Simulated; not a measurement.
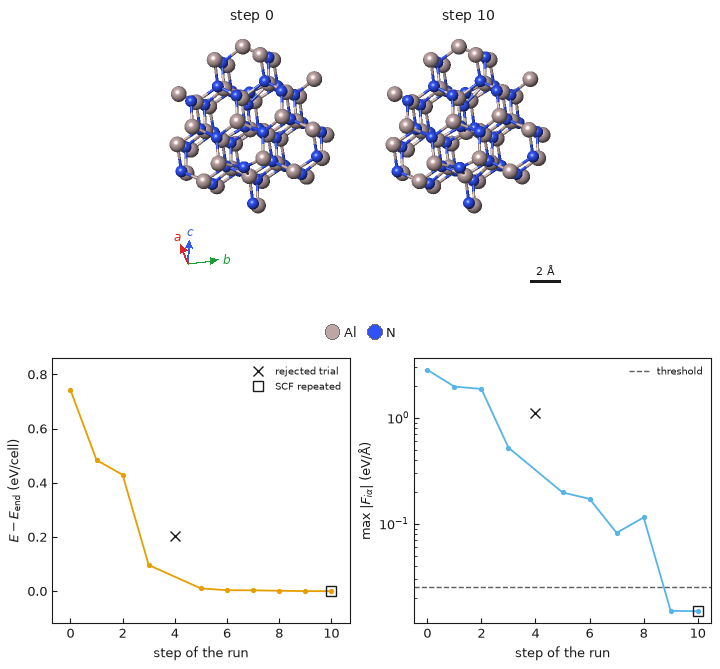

First and last geometry of a relaxation of a defect cell of composition Al₁₈N₁₉ (cell charge −2), with the history of the run. Style: ball-and-stick. Shown: the atoms within 5.8 Å of the atom that moves most (axes of the larger cell on standard axes (2 times the calculation's cell) (origin shifted)), from a free direction.

Case: N interstitial, charge -2, atoms relaxed at the host's cell.

All numbers below come from DFT PBE, scalar-relativistic, plane waves, PAW. (plane-wave cutoff 420 eV; k-point mesh 2 × 2 × 2; occupations gaussian; smearing width 0.01 eV; mesh shifted by (0.5, 0.5, 0.5); collinear spin; atoms relaxed in a fixed cell; force threshold 0.025 eV/Å; at most 45 steps)

### What do the curves and the structures tell?

It converged. An Al atom moves most: 0.18 Å along [−1 0 −3]. By element the largest moves are Al 0.18 Å, N 0.11 Å. The lattice vectors keep their values. Some distances before and after: Al–N 1.678 → 1.795 Å, Al–N 1.897 → 1.986 Å, Al–N 2.084 → 2.004 Å, Al–N 2.031 → 2.098 Å. Among the angles between lasting bonds that change: Al–N–Al 102.8° → 90.2°, Al–N–Al 111.7° → 100.3°, N–Al–N 113.0° → 105.9°. After 8 accepted moves (10 points after the start) the energy has fallen by 0.743 eV per cell of the calculation. The largest force component goes from 2.8 to 0.015 eV/Å. The line search rejected the trial step at point 4 of the run, counted from 0. 1 step only repeated the SCF at the same geometry. Cost: 3.8 min on 4 threads of AMD EPYC 7R43 64-Core Processor (Zen 3) (shared host), peak memory 1.2 GiB.

Limits of the set-up: the periodic images lie only 7.4 Å apart, so the values are limited by the cell's size; the cell is charged, on a uniform background, and energies carry no finite-size correction.
